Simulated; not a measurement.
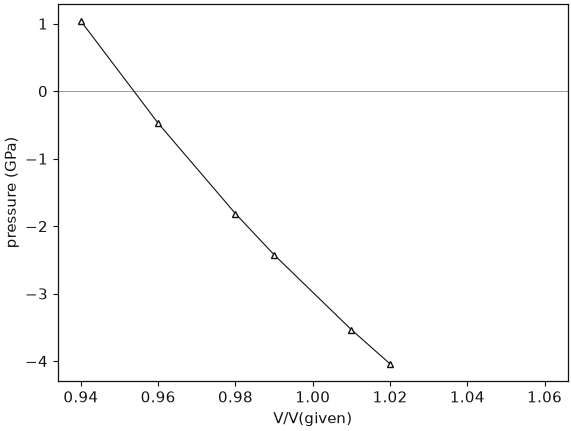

The figure shows the pressure against V/V(given) for YTl, space group Pm-3m (No. 221).

Structure:
```xyz
2
Lattice="3.7510 0.0000 0.0000 0.0000 3.7510 0.0000 0.0000 0.0000 3.7510" Properties=species:S:1:pos:R:3 pbc="T T T"
Y     1.8755    1.8755    1.8755
Tl    0.0000    0.0000    0.0000
```

Computed with an electronic-structure code: periodic Kohn-Sham DFT of a crystal at fixed atoms, scaled to the stated factor times the given cell; pressure positive in compression. Level: LDA, no spin-orbit coupling.

method frozen-core PAW; relativity scalar; k mesh 11×11×11; occupations Fermi–Dirac; smearing width 0.08 eV; wave cutoff 420 eV; PAW set soft_2.

V(given) is 26.39 Å³/atom.

The points at V/V(given) 1.04 and 1.06 are left out of the plot. What values does the calculation give there?

| V/V(given) | pressure (GPa) |
| --- | --- |
| 1.04 | −4.961 |
| 1.06 | −5.773 |

Caveats: PAW files made with PBE; no spin-orbit coupling on heavy atoms.

Run times: 8 timed runs behind this (inputs of 2 atoms) took 3.9 to 4.9 s of wall time each (median 4 s), on one thread of Arm Neoverse V2. The hosts were shared with other jobs. The program was a development build.
